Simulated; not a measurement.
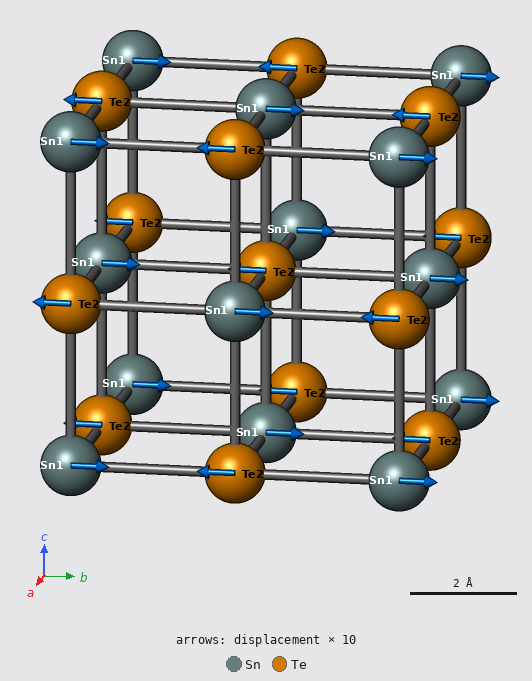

A symmetric starting cell of SnTe. The blue arrows show how the atoms are displaced, magnified 10 times. The picture is a ball-and-stick view of the conventional cell (4 times the calculation's cell), seen slightly off an axis. Lengths and directions refer to the drawn axes.

All numbers below come from DFT PBE, scalar-relativistic, plane waves, PAW. (plane-wave cutoff 420 eV; k-point mesh 10 × 10 × 10; occupations gaussian; smearing width 0.05 eV; no spin polarisation)

Question: Describe the change and its computed effect.

Answer: Atoms are displaced by 0.08 Å: Sn1 0.08 Å along +b, Te2 0.08 Å along −b. No relaxation follows. The starting cell wasn't computed here and needn't be at equilibrium, so the pressure needn't be due to the change alone. Some distances before and after: Sn–Te 3.156 → 3.006 to 3.307 Å. The space group (tolerance 0.01 Å) goes from Fm-3m (No. 225) to I4mm (No. 107). The pressure is 2.3 GPa (not all of it need come from the change, since the unchanged cell can be under pressure at this level too). The principal stresses (compression positive) are 2.8 GPa along b and 2.1 GPa across it. The largest forces, 0.098 eV/Å, act on Sn1 and Te2; on Te2 it points along +b. The forces point straight back along the displacements (cosine −1.00).

Run time: the PBE single point behind this (2 atoms in its input) took 20 s (wall time) on one thread (processor not recorded). Command: `dft run input.yaml --threads 1 --pin off --max-ram 1331MiB --backend cpu --events-out ev --progress --plain --runs-dir out`. The program was a development build.
